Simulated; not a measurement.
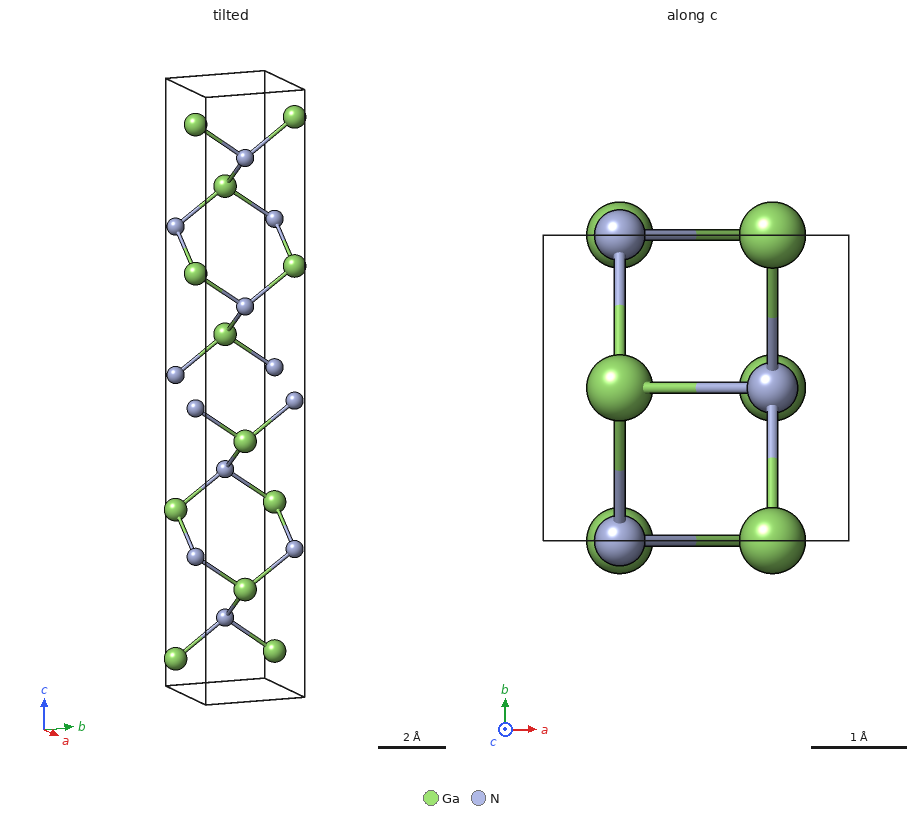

The image is a ball-and-stick drawing of a crystal, viewed slightly off an axis and along the c axis. The edges of the conventional unit cell are marked. Cell: a = 3.216 Å, b = 3.216 Å, c = 18.652 Å, α = 90.00°, β = 90.00°, γ = 90.00°.

Give a description of the structure.

The material is GaN. Its lattice is primitive orthorhombic, its space group Pmma (No. 51). One cell contains 8 Ga, 8 N, 16 atoms in all. By contacts within bonding range, the coordination numbers are Ga 4 and N 2 to 4 (mean 3.5).

The model was built from a structure based on an entry of the Materials Project. It was relaxed with DFT PBE, scalar-relativistic, plane waves, PAW under a constraint or pressure on the cell, so some stress remains.

The PBE cell relaxation behind this (16 atoms in its input) took 3.5 min of wall time on 2 threads of Intel Xeon 6975P-C (Granite Rapids), with a peak memory of 0.99 GiB. The host was shared with other jobs. The program was a development build.
